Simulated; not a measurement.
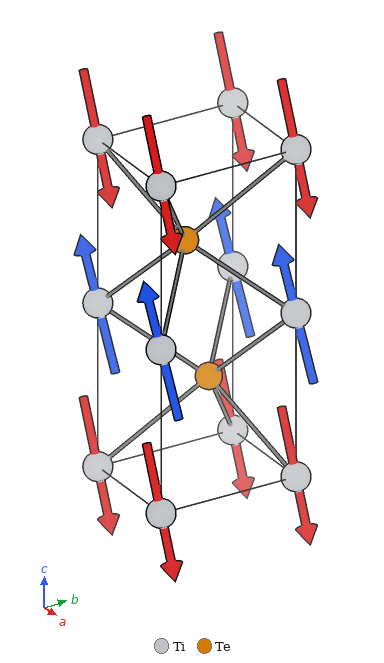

The crystal in a ball-and-stick representation, seen slightly off an axis. The edges of the simulation cell are marked. Arrows are the site magnetic moments above 0.25 μB (those induced on non-metal atoms are left out); longer means larger, in their computed directions (spin part only); red points roughly along the largest moment (counted as +), blue roughly against it and purple across it.

This is the lowest state found for TiTe. Method used: DFT, PAW plane waves, PBE+U, spin-orbit. It ran with a 420 eV plane-wave basis, a 7×7×4 sampling of the Brillouin zone, Fermi-Dirac smearing of 0.1 eV, U_eff = 4.66 eV on Ti d, spinor wavefunctions.

Q: What order do the moments form, and how large are they?

A: Antiferromagnetic (within this cell). Site moments: 1 Ti +1.4 μB and 1 Ti −1.4 μB. The net spin moment of the whole cell is 0.1 μB.

The structure is a structure as deposited in the Crystallography Open Database, scaled to 102.7 % of the listed volume; no relaxation was done. It was run through an electronic-structure code as a DFT input.

At this level of theory the cell isn't at rest (compressed, at 26 GPa), so its distances can differ from those at equilibrium, the more so the softer the solid, and its magnetic state may change on relaxation.

The run behind this (4 atoms in its input) took 5.8 min of wall time on 2 threads (processor not recorded). The program was a development build.
